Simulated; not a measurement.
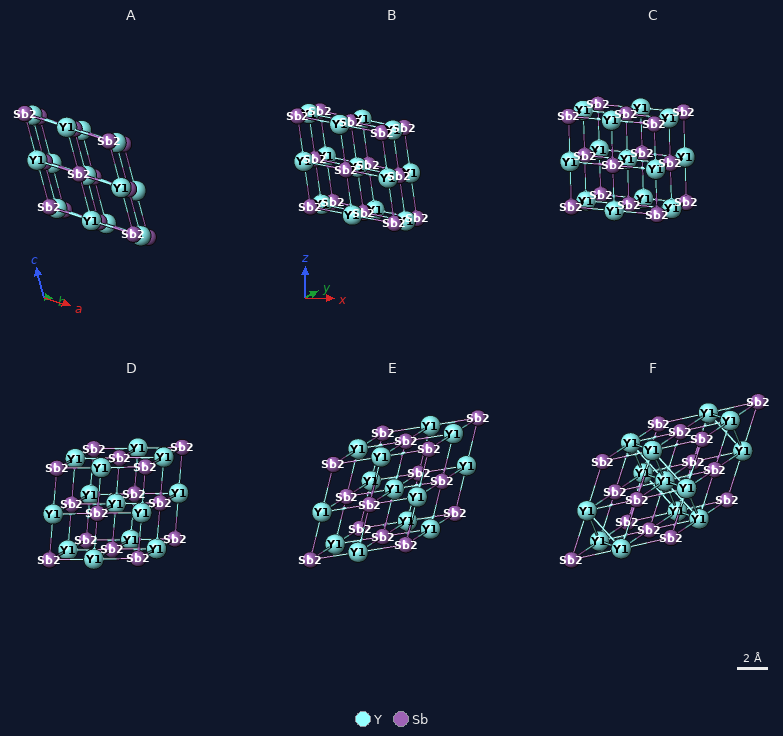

A scan of solid YSb (Fm-3m) along one coordinate. x, y and z are the Cartesian axes of the input. Style: ball-and-stick. Shown: the conventional cell (4 times the calculation's cell), slightly off an axis. Lengths and directions refer to the drawn axes.

All numbers below come from DFT r2SCAN, scalar-relativistic, plane waves, PAW. Set-up: plane-wave cutoff 500 eV; k-point mesh 14 × 14 × 14; occupations gaussian; smearing width 0.15 eV; no spin polarisation. Energies (free energies at the smearing named) are counted from the cell as listed in its source, which wasn't relaxed.

**What is being scanned?**

The ratio of the cell's length along [111] to its lengths across, counted as 1 for the reference, is changed at fixed volume (a trigonal path), with the atoms kept at their fractional coordinates. In the frames the relative ratio is 0.50 (A), 0.71 (B), 0.93 (C), 1.20 (D), 1.70 (E), 2.00 (F). Their energies are 484 meV/atom, 265 meV/atom, 17 meV/atom, 130 meV/atom, 841 meV/atom, 1021 meV/atom.

Timing: 11 of the runs behind this (r2SCAN single point; inputs of 2 atoms) took 14 to 47 s of wall time each (median 37 s), on one thread of Arm Neoverse V1. Launch command: `dft run input.yaml --threads 1 --pin off --max-ram 2560MiB --backend cpu --events-out ev --progress --plain --runs-dir out`. The hosts were shared, and the program was a development build.
